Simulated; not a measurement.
```
Ga P
1.0
     0.00000   -2.72525   -2.72525
     0.00000    2.72525   -2.72525
     5.45050    0.00000    0.00000
Ga P
2 2
Direct
  0.50000 0.50000 0.50000
  0.00000 0.00000 0.00000
  0.50000 0.00000 0.78440
  0.00000 0.50000 0.28440
```

Space group Imm2; changed on purpose from its base cell (all P atoms moved +0.188 Å, as atom 2 along Cartesian [1 0 0]); not relaxed (largest force 1.9 eV/Å).

All numbers below come from an electronic-structure code, DFT r2SCAN, scalar-relativistic, plane waves, PAW.

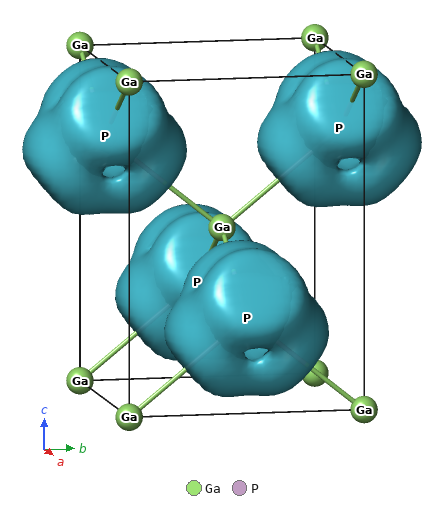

GaP. Isosurface of the electron localisation function at 0.7 (cyan), seen slightly off an axis. Only the valence region is drawn (cores and ρ < 0.01 e/Å³ removed). Sticks mark near contacts.

Core electrons are frozen (PAW), and the valence fields are smoothed inside the atomic spheres.

Identify the bonds, lone pairs and shells in this picture.

Answer. The ELF exceeds this value in two regions on P in which the atom's valence shell and bonds are merged, counted in one cell of 4 atoms. Regions shared between cells count once. Profiles from the grid: Ga–P (2.26 Å): the ELF peaks at about 0.90 between the atoms, as expected for a shared electron pair. Ga–P (2.47 Å): the ELF peaks at about 0.90 in the valence shell of P, 0.9 Å from its nucleus, and is about 0.80 at the midpoint.

Does the calculation give a band gap?

Answer. It is gapped, with a Kohn–Sham gap of 1.0 eV at the computed k-points (the band edges may lie off the mesh, which would make the gap smaller).

Cost: the r2SCAN single point behind this (2 atoms in its input) took 12 s of wall time on one thread of Intel Xeon Platinum 8488C (Sapphire Rapids), with a peak memory of 0.52 GiB. Launch command: `dft run input.yaml --threads 1 --pin off --max-ram 2560MiB --backend cpu --events-out ev --progress --plain --runs-dir out`. The host was shared, so the time is rough. The program was a development build.
